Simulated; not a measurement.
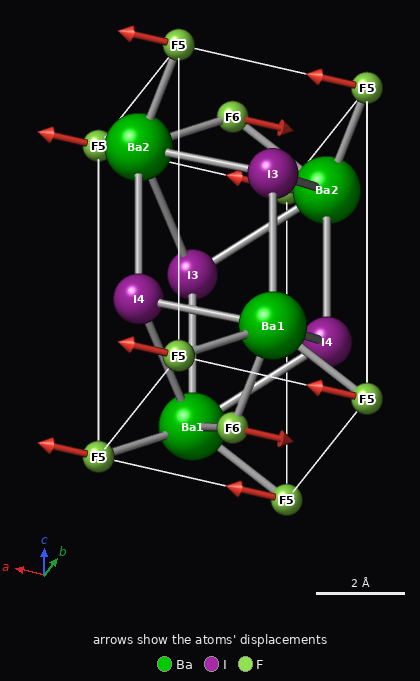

Phonons of solid BaIF, space group P4/nmm (No. 129), at the zone centre. The optical levels lie at 58 (×2), 60, 63, 74 (×2), 91 (×2), 109, 166 (×2), 185, 205 (×2), 237 cm⁻¹. One mode is drawn. Displacements are drawn as red arrows; their common scale and sign are arbitrary. The picture is a ball-and-stick view of the cell of the calculation, seen from a free direction.

Computed with DFT PBE, scalar-relativistic, plane waves, PAW. Settings: plane-wave cutoff 420 eV; k-point mesh 6 × 6 × 4; occupations gaussian; smearing width 0.05 eV; no spin polarisation.

Frequencies are those without the non-analytic (LO–TO) term.

**To which level does it belong?**

The level at 205 cm⁻¹. This is the E_g mode (doubly degenerate; one member of the set is drawn), optical level 9 of 10, counted from below, Raman-active by symmetry. The Ba and I atoms hardly move; atoms of one kind move against one another, with no net shift of their sublattice; it stretches short Ba–F bonds (2.71 Å).

Run time: the PBE phonon run behind this took 96 s of wall time on 2 threads of Arm Neoverse V1, with a peak memory of 0.74 GiB. The command was `dft run input.yaml --threads 2 --pin off --max-ram 5120MiB --backend cpu --events-out ev --progress --plain --runs-dir out`. The host was shared, and the program was a development build.
